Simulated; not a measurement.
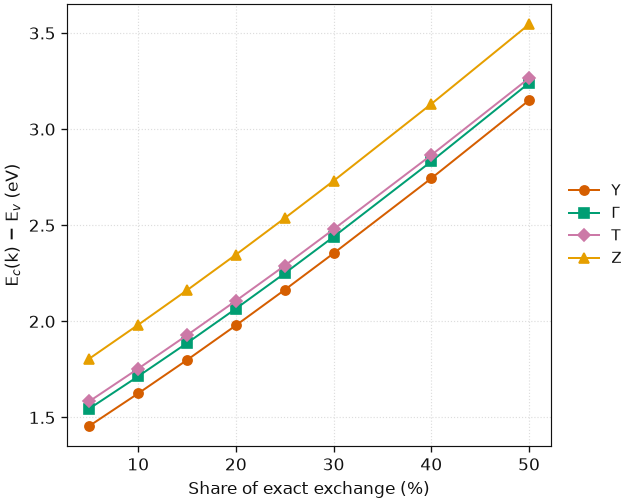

Lowest conduction level at each named k point, counted from the valence-band top at R. In reduced coordinates of the cell that was run, Y is (−0.5, −0.5, 0), T is (−0.5, −0.5, −0.5), Z is (0, 0, −0.5) and R is (0, −0.5, −0.5).

System: I, space group Cmce, 4 atoms in the primitive cell; a = 4.35 Å, b = 4.35 Å, c = 9.79 Å, α = 90.00°, β = 90.00°, γ = 66.76°. The share of short-range exact exchange is varied in a hybrid of HSE form (ω = 0.2 Å⁻¹). The program; built-in PAW, no spin polarisation, no spin-orbit coupling, 4×4×2 k mesh, 420 eV cutoff, Fermi-Dirac smearing of 0.05 eV.

### How does each level move from 5 % to 50 %?

Y rises by 1.69 eV, Γ rises by 1.69 eV, T rises by 1.68 eV and Z rises by 1.73 eV.

### How fast do the levels move with the share?

Straight lines have slopes of +0.38 at Y, +0.38 at Γ, +0.37 at T and +0.39 at Z (eV for each 10 % of exact exchange). The points bend away from straight lines by up to 0.03 eV, so these are means over the range.

The values:
| exact exchange | Y (eV) | Γ (eV) | T (eV) | Z (eV) |
| --- | --- | --- | --- | --- |
| 5 % | 1.46 | 1.55 | 1.58 | 1.81 |
| 10 % | 1.62 | 1.71 | 1.75 | 1.98 |
| 15 % | 1.80 | 1.89 | 1.93 | 2.16 |
| 20 % | 1.98 | 2.07 | 2.11 | 2.35 |
| 25 % | 2.16 | 2.25 | 2.29 | 2.54 |
| 30 % | 2.35 | 2.44 | 2.48 | 2.73 |
| 40 % | 2.74 | 2.83 | 2.87 | 3.13 |
| 50 % | 3.15 | 3.24 | 3.26 | 3.54 |

Spin-orbit coupling is left out, which matters for I. The k mesh is thin for exact exchange. The PAW data sets were made with another functional. Shares of exact exchange of 40 % or more usually overstate gaps.

Time and hardware: 8 timed runs behind this (inputs of 4 atoms) took 29 s to 2.1 min of wall time each (median 73 s), on 2 threads of Intel Xeon 6975P-C (Granite Rapids) or Intel Xeon at 2.7 GHz. Launch command: `dft run input.yaml --threads 2 --pin off --max-ram 5632MiB --backend cpu --events-out ev --progress --plain --runs-dir out`. The hosts were shared, so the times are rough. The program was a development build.
